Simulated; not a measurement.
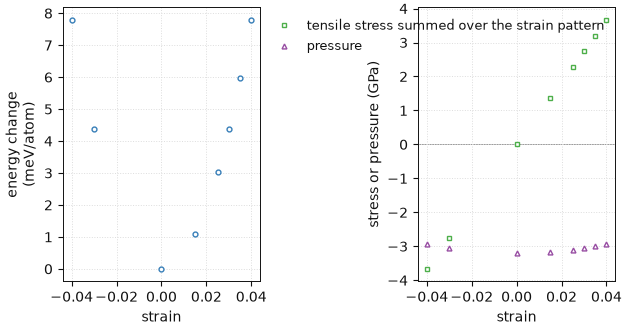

Plotted: energy change, tensile stress summed over the strain pattern and pressure against strain for ZrOs, space group Pm-3m (No. 221).

The given structure:
```xyz
2
Lattice="3.2630 0.0000 0.0000 0.0000 3.2630 0.0000 0.0000 0.0000 3.2630" Properties=species:S:1:pos:R:3 pbc="T T T"
Zr    1.6315    1.6315    1.6315
Os    0.0000    0.0000    0.0000
```

How it was computed, with an electronic-structure code: homogeneous strain of a crystal along one Voigt pattern with engineering shear, fractional coordinates fixed, by plane-wave density functional theory with PAW datasets, free energies less that of the undisturbed cell, pressure positive in compression; scalar-relativistic. Level: PBEsol, no spin polarisation.

- wave cutoff: 420 eV
- k mesh: 14×14×14
- occupations: Gaussian
- smearing width: 0.15 eV
- k shift: (0, 0, 0) (mesh steps)
- start: as given
- strain pattern: (0, 0, 0, 0, 1, 0) (xx yy zz yz xz xy with engineering shear)

The points at strain −0.03, −0.01, 0.02 and 0.04 follow from computed ones by symmetry.

The points at strain −0.020, −0.010, 0.005, 0.010 and 0.020 are left out of the plot. What values does the calculation give there?

| strain | energy change (meV/atom) | tensile stress summed over the strain pattern (GPa) | pressure (GPa) |
| --- | --- | --- | --- |
| −0.020 | 1.95 | −1.826 | −3.141 |
| −0.010 | 0.49 | −0.913 | −3.191 |
| 0.005 | 0.12 | 0.457 | −3.204 |
| 0.010 | 0.49 | 0.913 | −3.191 |
| 0.020 | 1.95 | 1.826 | −3.141 |

Caveats: reference crystal is not relaxed.

Time and hardware: 9 of the runs behind this (PBEsol single point; inputs of 2 atoms) took 5.6 to 19 s of wall time each (median 14 s), on one thread of Arm Neoverse V1. Launch command: `dft run input.yaml --threads 1 --pin off --max-ram 2560MiB --backend cpu --events-out ev --progress --plain --runs-dir out`. The hosts were shared, and the program was a development build.
